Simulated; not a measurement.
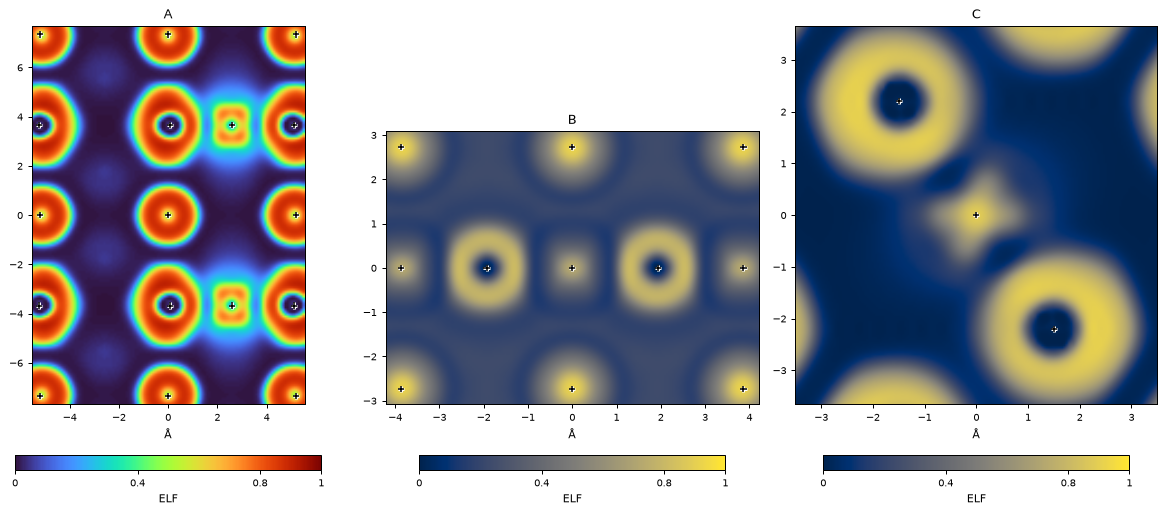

The ELF of 3 systems, each on a plane through atoms (crosses mark nuclei in the plane).

These are results of an electronic-structure code, DFT, PAW plane waves, PBE, not measurements.

System 1: FeBr2, the (110) plane of the conventional cell. Space group P-3m1; not relaxed (largest force 1.6 eV/Å); computed pressure about −8 GPa in this cell; computed without spin polarisation.

System 2: K2OsBr6, the (101) plane of the conventional cell. Space group Fm-3m; not relaxed (largest force 0.4 eV/Å); computed without spin polarisation.

```
K Os Br
1.0
    10.37995    0.00000    0.00000
     0.00000   10.37995    0.00000
     0.00000    0.00000   10.37995
K Os Br
8 4 24
Direct
  0.25000 0.25000 0.25000
  0.75000 0.75000 0.25000
  0.75000 0.25000 0.75000
  0.25000 0.75000 0.75000
  0.75000 0.25000 0.25000
  0.25000 0.75000 0.25000
  0.25000 0.25000 0.75000
  0.75000 0.75000 0.75000
  0.00000 0.00000 0.00000
  0.50000 0.50000 0.00000
  0.50000 0.00000 0.50000
  0.00000 0.50000 0.50000
  0.24400 0.00000 0.00000
  0.74400 0.50000 0.00000
  0.74400 0.00000 0.50000
  0.24400 0.50000 0.50000
  0.00000 0.24400 0.00000
  0.50000 0.74400 0.00000
  0.50000 0.24400 0.50000
  0.00000 0.74400 0.50000
  0.75600 0.00000 0.00000
  0.25600 0.50000 0.00000
  0.25600 0.00000 0.50000
  0.75600 0.50000 0.50000
  0.50000 0.25600 0.00000
  0.00000 0.75600 0.00000
  0.00000 0.25600 0.50000
  0.50000 0.75600 0.50000
  0.00000 0.00000 0.24400
  0.50000 0.50000 0.24400
  0.50000 0.00000 0.74400
  0.00000 0.50000 0.74400
  0.50000 0.00000 0.25600
  0.00000 0.50000 0.25600
  0.00000 0.00000 0.75600
  0.50000 0.50000 0.75600
```

System 3: CdNi3N, the (101) plane of the conventional cell. Space group Pm-3m; computed without spin polarisation.

```yaml
crystal:
  lattice:
    - [3.86620, 0.00000, 0.00000]
    - [0.00000, 3.86620, 0.00000]
    - [0.00000, 0.00000, 3.86620]
  atoms:
    - { symbol: Cd, position: [0.00000, 0.00000, 0.00000] }
    - { symbol: Ni, position: [0.00000, 0.50000, 0.50000] }
    - { symbol: Ni, position: [0.50000, 0.00000, 0.50000] }
    - { symbol: Ni, position: [0.50000, 0.50000, 0.00000] }
    - { symbol: N, position: [0.50000, 0.50000, 0.50000] }
```

Q: Which map belongs to which system?

A: Panel A is system 2, K2OsBr6: the plane holds K, Os and Br. Os–Br (2.53 Å): the ELF is about 0.45 at the midpoint. Panel B is system 3, CdNi3N: the plane holds Cd, Ni and N. Ni–N (1.93 Å): the ELF peaks at about 0.80 in the valence shell of N, 0.6 Å from its nucleus, and is about 0.30 at the midpoint. Panel C is system 1, FeBr2: the plane holds Fe and Br. Fe–Br (2.67 Å): the ELF is about 0.55 at the midpoint.

Time and hardware: 3 timed runs behind this (inputs of 3 to 9 atoms) took 28 to 97 s of wall time each, on one thread (processor not recorded). The program was a development build.
